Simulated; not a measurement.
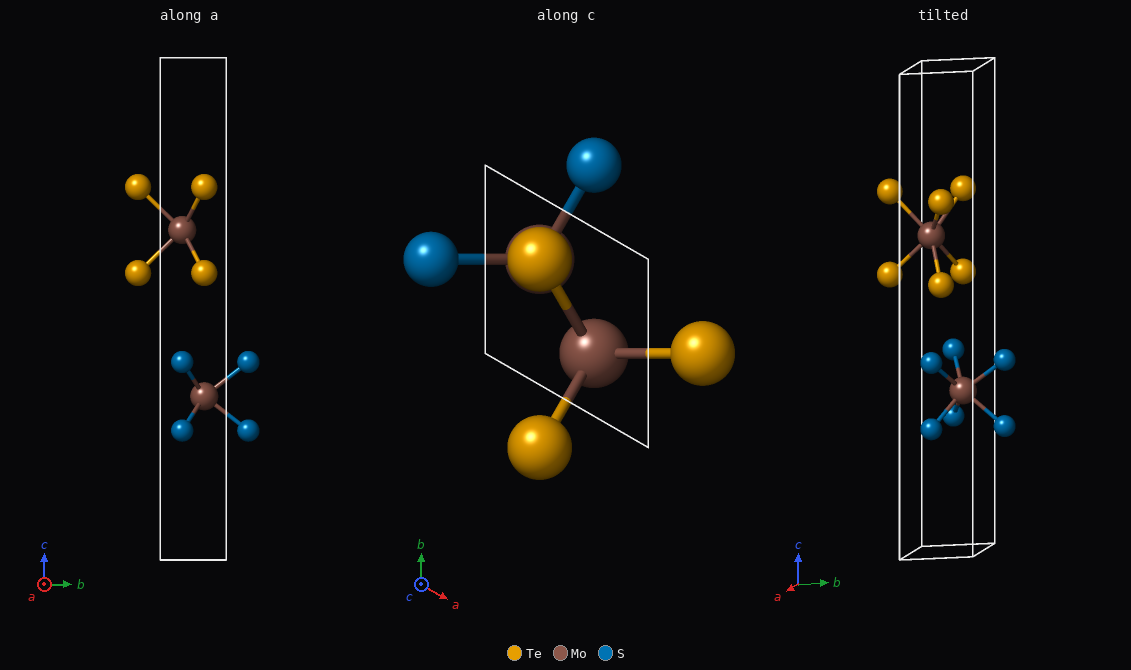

Crystal structure, ball-and-stick style, seen along the a axis, along the c axis and slightly off an axis. The box is the simulation cell; atoms on or close to its faces, edges and corners are drawn wherever they repeat. Some neighbours outside the box are added. Cell: a = 3.359 Å, b = 3.359 Å, c = 22.088 Å, α = 90.00°, β = 90.00°, γ = 120.00°.

What is this?

Chemical formula TeMoS. Cell content 2 Te, 2 Mo, 2 S; Z = 2. Te is linked to three Mo in a trigonal pyramidal arrangement at about 2.7 Å. The neighbours of S are three Mo in a trigonal pyramidal arrangement at about 2.5 Å. Mo takes two kinds of site: 1b with six S in a distorted trigonal prismatic arrangement at about 2.5 Å; 1c with six Te in a distorted trigonal prismatic arrangement at about 2.7 Å. Some metal-metal contacts may not be counted. The contacts within bonding distance build Te2Mo and MoS2 layers parallel to (001).

The model was built from a structure listed in the Materials Project. Earlier steps of the study may have refined or changed the cell and positions. It was set up as input for a calculation with the program.

Timing: the PBE elastic-constant run behind this (6 atoms in its input) lasted 2.5 min of wall time on one thread of Intel Xeon at 2.7 GHz, with a peak memory of 0.61 GiB. Command: `dft run input.yaml --threads 1 --pin off --max-ram 2560MiB --backend cpu --events-out ev --progress --plain --runs-dir out`. The host was shared, and the program was a development build.
